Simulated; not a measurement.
A series of calculations on AlGaN2

## 1. Vibrations

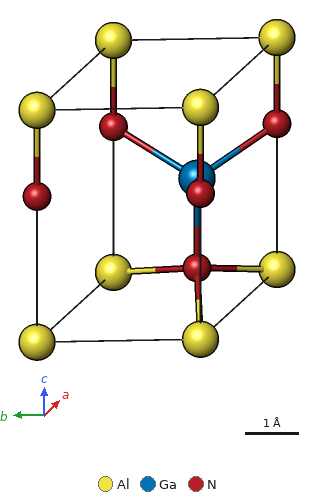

Normal modes of crystalline AlGaN2 relaxed at 15 GPa, space group P3m1 (No. 156), at the zone centre. A ball-and-stick model of the cell of the calculation, seen from a free direction.

These are results of an electronic-structure code, DFT PBE, scalar-relativistic, plane waves, PAW, not measurements.

The input:
```yaml
crystal:
  lattice:
    - [3.0997922916, 0.0, 0.0]
    - [-1.5498961458, 2.684498871, 0.0]
    - [0.0, 0.0, 5.018698366]
  atoms:
    - { symbol: Al, position: [0.0, 0.0, 0.9997788351] }
    - { symbol: Ga, position: [0.6666666667, 0.3333333333, 0.4969766343] }
    - { symbol: "N", position: [0.6666666667, 0.3333333333, 0.1114302458] }
    - { symbol: "N", position: [0.0, 0.0, 0.6282142947] }
basis:
  ecutwfc: 420
kpoints:
  mp_grid: { grid: [12, 12, 6] }
hamiltonian:
  xc: pbe
scf:
  occupations: { method: fixed }
output:
  eigenvalues: true
phonons:
  method: dfpt
  dielectric: true
  rigid_motions: translations
  eigenvectors: true
```

Command:
```bash
dft run input.yaml --threads 1 --pin off --max-ram 3072MiB --backend cpu --events-out ev --progress --plain --runs-dir out
```

Frequencies are those without the non-analytic (LO–TO) term.

Question: List the optical modes.

Answer: The calculation's cell holds 4 atoms, so there are 9 optical modes, in 6 levels. The optical modes span 3E + 3A₁. No level is unstable.

```
level  symmetry  frequency (cm⁻¹)                    activity
    1         E               178  infrared- and Raman-active
    2        A₁               438  infrared- and Raman-active
    3         E               606  infrared- and Raman-active
    4        A₁               630  infrared- and Raman-active
    5         E               688  infrared- and Raman-active
    6        A₁               748  infrared- and Raman-active
```

The displacement patterns (one member of each degenerate set):

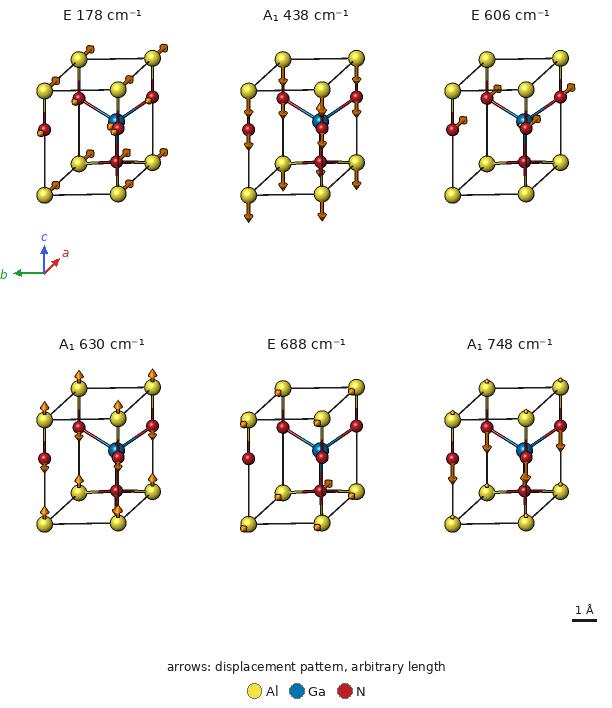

## 2. One mode

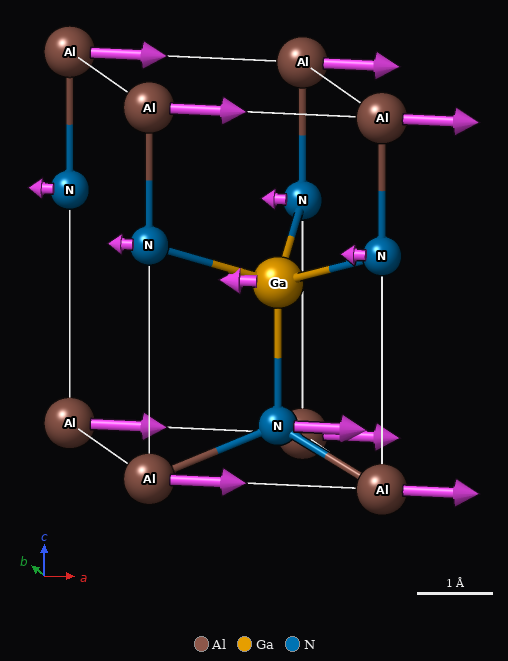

One vibrational mode of solid AlGaN2 relaxed at 3 GPa at the zone centre. Displacements are drawn as pink arrows; their common scale and sign are arbitrary. The picture is a ball-and-stick view of the cell of the calculation, seen slightly off an axis.

These are results of DFT PBE, scalar-relativistic, plane waves, PAW, not measurements. Set-up: plane-wave cutoff 420 eV; k-point mesh 12 × 12 × 6; occupations fixed; target pressure 3 GPa; no spin polarisation.

Frequencies are those without the non-analytic (LO–TO) term.

### Describe the mode and give its frequency.

This is the E mode (doubly degenerate; one member of the set is drawn) at 181 cm⁻¹, the lowest optical level, infrared- and Raman-active by symmetry. The Al and N (1c) sublattices move against the Ga and N (1a) sublattices, along a; it mainly bends the Al–N, Ga–N bonds; the kinetic energy is shared as Al 46 %, Ga 30 %, N 24 %. Its infrared intensity is 0.046 (D/Å)²/amu for the set.

## 3. One mode

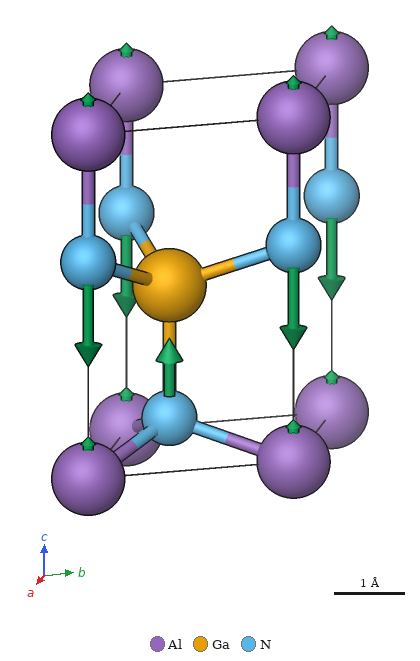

One vibrational mode of solid AlGaN2 relaxed at 8 GPa at the zone centre. Displacements are drawn as green arrows; their common scale and sign are arbitrary. Style: ball-and-stick. Shown: the cell of the calculation, slightly off an axis.

Computed with DFT PBE, scalar-relativistic, plane waves, PAW.

The input:
```yaml
crystal:
  lattice:
    - [3.1308458945, 0.0, 0.0]
    - [-1.5654229472, 2.71139208, 0.0]
    - [0.0, 0.0, 5.0720726385]
  atoms:
    - { symbol: Al, position: [0.0, 0.0, 0.9995576898] }
    - { symbol: Ga, position: [0.6666666667, 0.3333333333, 0.4970923326] }
    - { symbol: "N", position: [0.6666666667, 0.3333333333, 0.1115662184] }
    - { symbol: "N", position: [0.0, 0.0, 0.6281837691] }
basis:
  ecutwfc: 420
kpoints:
  mp_grid: { grid: [12, 12, 6] }
hamiltonian:
  xc: pbe
scf:
  occupations: { method: fixed }
output:
  eigenvalues: true
phonons:
  method: dfpt
  dielectric: true
  rigid_motions: translations
  eigenvectors: true
```

Command:
```bash
dft run input.yaml --threads 1 --pin off --max-ram 3072MiB --backend cpu --events-out ev --progress --plain --runs-dir out
```

Frequencies are those without the non-analytic (LO–TO) term.

Question: What mode is this, and where does it lie in the spectrum?

Answer: This is the A₁ mode at 720 cm⁻¹, the highest optical level, infrared- and Raman-active by symmetry. The Ga atoms stay at rest; the N (1a) sublattice moves against the N (1c) and Al sublattices, along c; it stretches short Al–N bonds (1.88 Å); the kinetic energy is shared as N 97 %, Al 3 %. Its infrared intensity is 1.6 (D/Å)²/amu.

Cost: 3 timed runs behind this (PBE phonon) needed 5.2 to 5.9 min of wall time each, on one thread of Intel Xeon Platinum 8259CL (Skylake/Cascade Lake). The hosts were shared with other jobs. The program was a development build.
